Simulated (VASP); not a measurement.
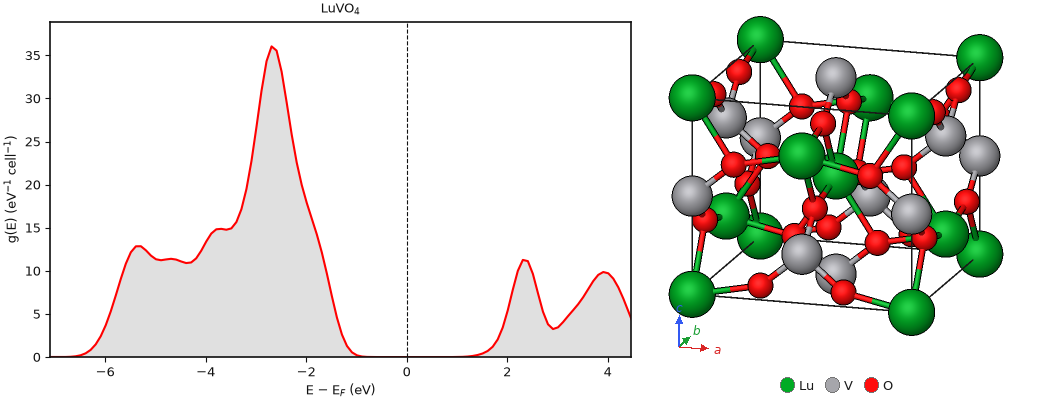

Density of states, beside the structure. Energies are counted from the Fermi level, put mid-gap where there is a gap. The DOS curve is built from the levels of the k mesh with Gaussians 0.55 eV wide, which also blur the band edges; ripples of that width can come from the mesh.

System: LuVO4, space group I4_1/amd, 12 atoms in the primitive cell.

```xyz
12
Lattice="-3.4450 3.4450 3.0546 3.4450 -3.4450 3.0546 3.4450 3.4450 -3.0546" Properties=species:S:1:pos:R:3 pbc="T T T"
Lu    0.0000    3.4450    1.5273
Lu    0.0000    0.0000    0.0000
V     0.0000    0.0000    3.0546
V     3.4450    0.0000    1.5273
O     0.0000    1.3047    1.9721
O     2.1403    0.0000    0.4448
O     3.4450    2.1403   -1.0825
O     4.7497    0.0000    0.4448
O     3.4450   -1.3047    2.6099
O     2.1403    3.4450    1.0825
O     3.4450    1.3047    2.6099
O     1.3047    0.0000    4.1372
```

Computed with VASP 6.6.1: PBEsol, VASP PAW PBE potentials, release 64 (Lu, V_sv, O), no spin polarisation, no spin-orbit coupling, 6×6×6 k mesh, 520 eV cutoff.

Is there a gap at the Fermi level, and how wide?

Answer. There is a gap; over the k points computed it is 2.92 eV (direct to within 0.02 eV).

Where is the tallest peak of the filled states in the window?

Answer. Within the window shown, the tallest peak of the filled states lies 1.2 eV under the valence-band top, at about 36 states per eV and cell.

The PAW data sets were made with another functional. Spin-orbit coupling is left out, which matters for Lu. LDA, GGA and most meta-GGA functionals understate gaps. Semilocal functionals put the filled 4f levels of Lu too high. The cell is at 8 GPa in this functional. The cell was derived from a database entry in an earlier step, so it needn't be the measured one.

Time and hardware: the PBEsol band structure behind this (12 atoms in its input) took 12 min (wall time) on 4 MPI ranks of Intel Xeon 6975P-C (Granite Rapids). Command: `mpirun -np 4 vasp_std > vasp.out`. The host was shared with other jobs.
